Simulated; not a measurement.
```xyz
5
Lattice="4.0127 0.0000 0.0000 0.0000 4.0127 0.0000 0.0000 0.0000 3.8478" Properties=species:S:1:pos:R:3 pbc="T T T"
Sr    0.0000    0.0000    0.0000
Ti    2.0064    2.0064    1.9239
O     0.0000    2.0064    1.9239
O     2.0064    0.0000    1.9239
O     2.0064    2.0064    0.0000
```

Space group P4/mmm; a structure from a database of computed crystals, not necessarily the ambient phase; changed on purpose from its base cell (band edges of the strained film's bulk); computed pressure about −6 GPa in this cell; computed without spin polarisation.

Theory: DFT r2SCAN, scalar-relativistic, plane waves, PAW.

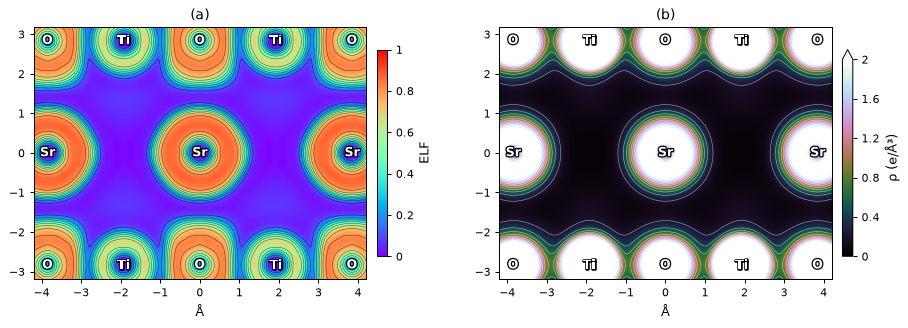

SrTiO$_{3}$. (a) ELF; (b) valence pseudo-density on the (11̄0) plane of the conventional cell.

Core electrons are frozen (PAW), and the valence fields are smoothed inside the atomic spheres.

Question: What does the map show?

Answer:
- The section cuts through Sr, Ti and O sites.
- Ti–O (1.92 Å): the density is about 0.76 e/Å³ at the midpoint; the ELF peaks at about 0.85 in the valence shell of O, 0.6 Å from its nucleus, and is about 0.20 at the midpoint: no shared electron pair shows on this line.
- Sr–O (2.84 Å): ρ at the midpoint is about 0.12 e/Å³; the ELF is about 0.05 at the midpoint: an ionic contact with no shared pair.
- Between the atoms the lowest density in this plane is 0.03 e/Å³.
- The features right at Sr and Ti lie inside the PAW spheres, where the map follows smoothed inner orbitals and isn't to be read closely.

Cost: the r2SCAN single point behind this (5 atoms in its input) took 5.6 s of wall time on 8 threads of Intel Xeon Platinum 8488C (Sapphire Rapids), with a peak memory of 0.65 GiB. The command was `dft run input.yaml --threads 8 --pin off --max-ram 20480MiB --backend cpu --events-out ev --progress --plain --runs-dir out`. The host was shared, so the time is rough. The program was a development build.
